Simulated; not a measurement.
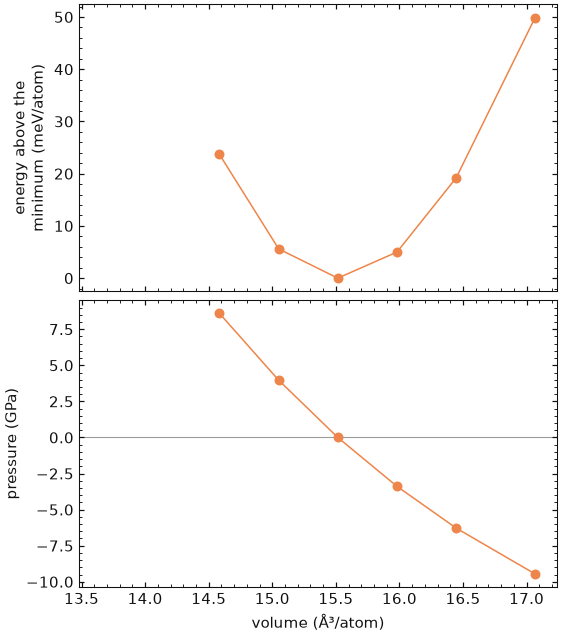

Plotted: energy above the minimum and pressure against volume for Al₆Ru, space group Cmcm (No. 63).

The given structure:
```
Al Ru
1.0
     3.73028   -3.26080    0.00000
     3.73028    3.26080    0.00000
     0.00000    0.00000    8.92864
Al Ru
12 2
Direct
  0.31950 0.31950 0.00000
  0.68050 0.68050 0.50000
  0.68050 0.68050 0.00000
  0.31950 0.31950 0.50000
  0.85711 0.14289 0.09846
  0.14289 0.85711 0.59846
  0.85711 0.14289 0.40154
  0.14289 0.85711 0.90154
  0.02094 0.61805 0.25000
  0.97906 0.38195 0.75000
  0.38195 0.97906 0.25000
  0.61805 0.02094 0.75000
  0.53524 0.46476 0.25000
  0.46476 0.53524 0.75000
```

Method: third-order Birch-Murnaghan fit to density functional energies at scaled volumes of the given relaxed cell, shape and atoms relaxed at each volume (as far as symmetry leaves them free); energies count from the fitted minimum; plane waves with PAW datasets, Γ-centred k mesh. Level: r2SCAN, no spin polarisation.

```json
{"setting": "wave cutoff", "value": "500 eV"}
{"setting": "k mesh", "value": "8×8×4"}
{"setting": "occupations", "value": "Gaussian"}
{"setting": "smearing width", "value": "0.1 eV"}
```

The points at volume 13.653 Å³/atom and 14.119 Å³/atom are left out of the plot. What values does the calculation give there?

| volume (Å³/atom) | energy above the minimum (meV/atom) | pressure (GPa) |
| --- | --- | --- |
| 13.653 | 106.0 | 20.36 |
| 14.119 | 56.3 | 14.03 |

Wall-clock times with 14 atoms in the input, where recorded: r2SCAN fixed-volume relaxation (7 runs), 47 to 72 s each; r2SCAN cell relaxation, 67 s. They ran on 4 threads of virtual AMD Turin (Zen 5). Launch command: `dft run input.yaml --threads 4 --pin off --max-ram 10240MiB --backend cpu --events-out ev --progress --plain --runs-dir out`. This isn't a like-for-like benchmark. The hosts were shared with other jobs. The program was a development build.
